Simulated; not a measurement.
System: MnF$_{2}$.

```
Mn F
1.0
     4.87512   -4.87512    0.00000
     4.87512    4.87512    0.00000
     0.00000    0.00000    3.30940
Mn F
4 8
Cartesian
  0.0000 0.0000 0.0000
  4.8751 0.0000 0.0000
  2.4376 -2.4376 1.6547
  2.4376 2.4376 1.6547
  1.4859 1.4859 0.0000
  6.3610 1.4859 0.0000
  0.9517 -0.9517 1.6547
  5.8268 -0.9517 1.6547
  3.3892 -1.4859 0.0000
  3.3892 3.3892 0.0000
  3.9234 -3.9234 1.6547
  3.9234 0.9517 1.6547
```

Space group P4₂/mnm (the run itself found Cmmm); started from the MnF2 prototype; spin-polarised.

All numbers below come from an electronic-structure code, DFT r2SCAN, scalar-relativistic, plane waves, PAW.

> Predict the valence pseudo-density, electron localisation function and spin density between the atoms.

Mn–F (2.10 Å): ρ at the midpoint is about 0.39 e/Å³; the ELF peaks at about 0.80 in the valence shell of F, 0.6 Å from its nucleus, and drops to about 0.10 between the two atoms (no localised pair shows between them).
The largest spin moments sit on Mn: +4.2 μB (×2) and −4.2 μB (×2) in one cell of 12 atoms: antiferromagnetic in this solution, which needn't be the ground state, with nearest magnetic neighbours parallel and the sign changing further off. The cell of the calculation (6 atoms) carries 0.0 μB of net spin moment.

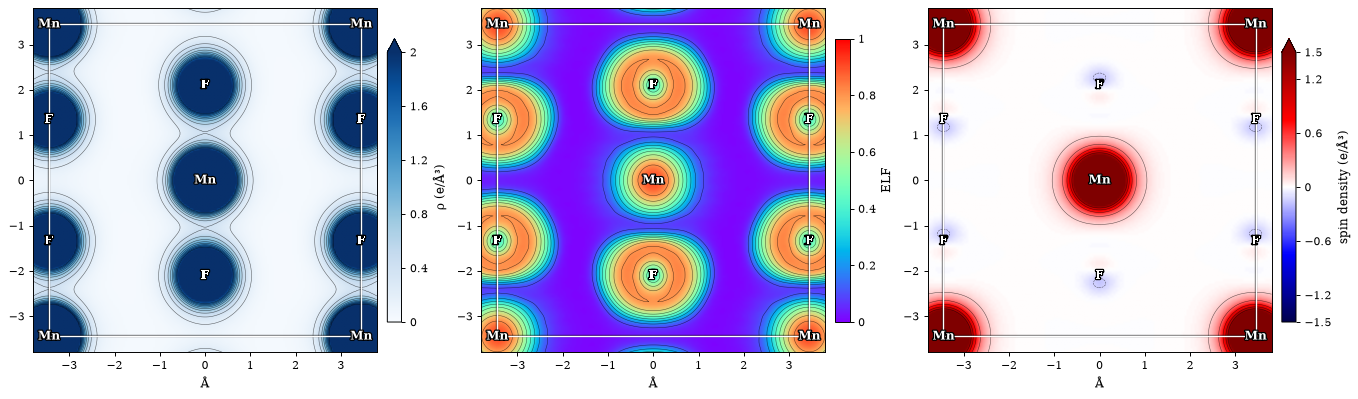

Computed valence pseudo-density, electron localisation function and spin density on the (001) plane of the cell of the magnetic structure, in this order. 

The density is the valence pseudo-density of a PAW calculation; it isn't the true density close to the nuclei.

Timing: the r2SCAN single point behind this (6 atoms in its input) took 18 s on 4 threads of Intel Xeon Platinum 8488C (Sapphire Rapids), with a peak memory of 0.86 GiB. Launch command: `dft run input.yaml --threads 4 --pin off --max-ram 7168MiB --backend cpu --events-out ev --progress --plain --runs-dir out`. The host was shared, and the program was a development build.
